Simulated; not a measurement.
# TaN: what the fields show

The calculation's input:

```
crystal:
  lattice:
    - [0.0, 2.312109318, 2.312109318]
    - [2.2086347786, 0.1034745394, 2.2086347786]
    - [2.2086347786, 2.2086347786, 0.1034745394]
  atoms:
    - { symbol: Ta, position: [0.5, 0.5, 0.5] }
    - { symbol: "N", position: [0.0, 0.0, 0.0] }
basis:
  ecutwfc: 420
kpoints:
  mp_grid: { grid: [24, 24, 24] }
hamiltonian:
  xc: pbe
scf:
  occupations: { method: gaussian, width: 0.15 }
output:
  forces: true
  stress: true
  eigenvalues: true
  write_density: true
  write_potential: true
  elf: true
  volumetric_format: npy
```

Command:

```sh
dft run input.yaml --threads 1 --pin off --max-ram 2560MiB --backend cpu --events-out ev --progress --plain --runs-dir out
```

Below, planes, directions and counts refer to the conventional cell (a = 2.98 Å, b = 3.27 Å, c = 4.42 Å, α = 90.00°, β = 90.00°, γ = 90.00°).

Space group Immm; changed on purpose from its base cell (strain +0.0937 x Voigt [0, 0, 0, 1, 0, 0], atoms carried along).

Theory: DFT PBE, scalar-relativistic, plane waves, PAW.

The density is the valence pseudo-density of a PAW calculation; it isn't the true density close to the nuclei.

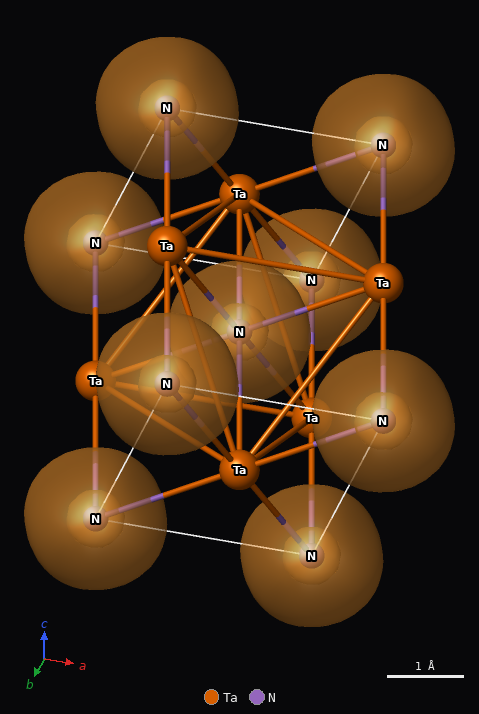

Figure 1. Isosurface of the electron localisation function at 0.6 (orange), seen at an oblique angle. Only the valence region is drawn (cores and ρ < 0.01 e/Å³ removed). Sticks mark near contacts.

What do the ELF domains correspond to?

The ELF exceeds this value in two regions wrapped around N (the valence shell of each), counted in one cell of 4 atoms. Any copies at cell faces, edges or corners count once. Profiles from the grid: Ta–N (2.21 Å): the ELF peaks at about 0.80 in the valence shell of N, 0.7 Å from its nucleus, and is about 0.15 at the midpoint: no shared electron pair shows on this line. Ta–Ta (2.98 Å): the ELF is about 0.30 at the midpoint; no shared electron pair shows on this line.

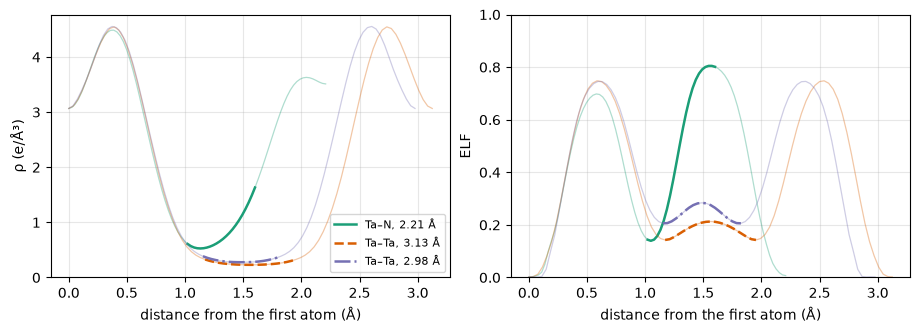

Figure 2. Valence charge density (pseudo) and ELF along straight lines between neighbouring atoms. Thin, pale parts lie inside the atomic spheres.

What can be read from the curves?

Ta–N (2.21 Å): ρ at the midpoint is about 0.53 e/Å³; the ELF peaks at about 0.80 in the valence shell of N, 0.7 Å from its nucleus, and is about 0.15 at the midpoint (no localised pair shows between them).
Ta–Ta (3.13 Å): ρ is about 0.23 e/Å³ halfway; the ELF is about 0.20 at the midpoint; no localised pair shows between them.
Ta–Ta (2.98 Å): ρ at the midpoint is about 0.28 e/Å³; the ELF is about 0.30 at the midpoint (no shared electron pair shows on this line).

Does the calculation give a band gap?

It has no gap at the Fermi level in this calculation; for some compounds with open d or f shells that is a failure of the functional, or of the magnetic order tried, and not a property.

The PBE single point behind this (2 atoms in its input) took 19 s of wall time on one thread of AMD EPYC 9R45 (Zen 5), with a peak memory of 0.89 GiB. The host was shared, and the program was a development build.
